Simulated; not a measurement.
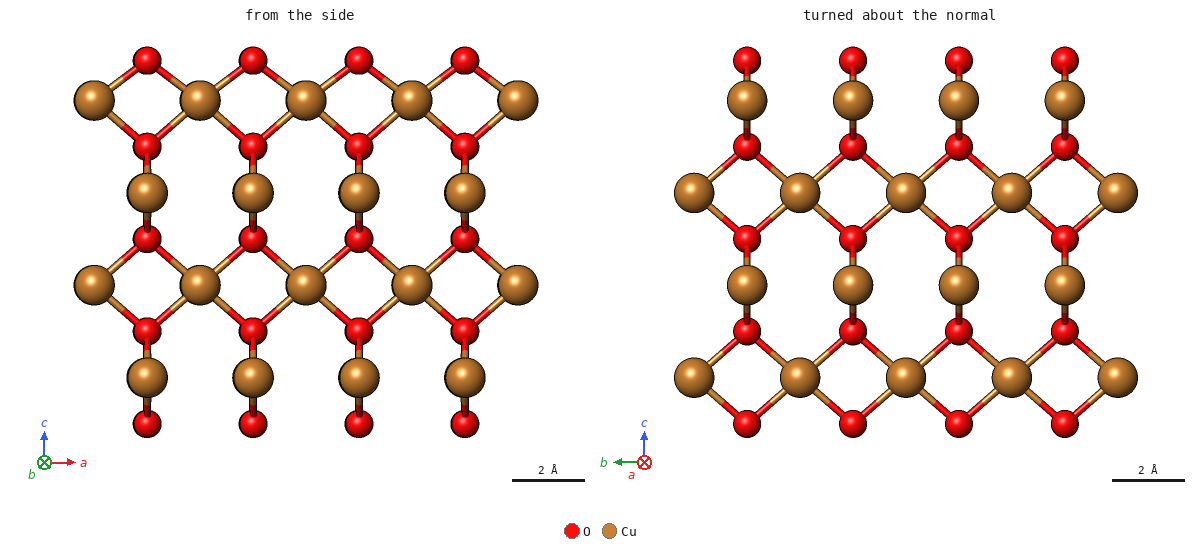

A ball-and-stick picture of a periodic slab, seen from the side and turned about the normal. The surface normal points up in side views; the vacuum is left out. 4×4 cells are drawn in the plane, with atoms at the edges repeated.

The cell holds 4 Cu, 5 O. The slab was cut from bulk CuO (Cccm).

> Which species face the vacuum on either side?

The top face ends in O, the bottom face in O. The two faces are alike.

> What height do the atoms span?

About 10 Å from the lowest to the highest atom.

> Go down through the slab and list the planes.

Nine planes: O / Cu / O / Cu / O / Cu / O / Cu / O.

> Which crystal face is exposed?

(0 0 1).

Origin of the cell: a structure based on an entry of the Materials Project, from which, or from its relaxed cell, a slab was cut. The atoms were relaxed in a fixed cell with the program, DFT PBE, scalar-relativistic, plane waves, PAW, but for four held in place.

Some atoms or directions were held in place while the rest relaxed, and force components of up to 2.2 eV/Å remain.

Timing: a run of the PBE relaxation behind this (9 atoms in its input) took 2.8 min on 2 threads of Arm Neoverse V2, with a peak memory of 0.84 GiB. The host was shared, so the time is rough. The program was a development build.
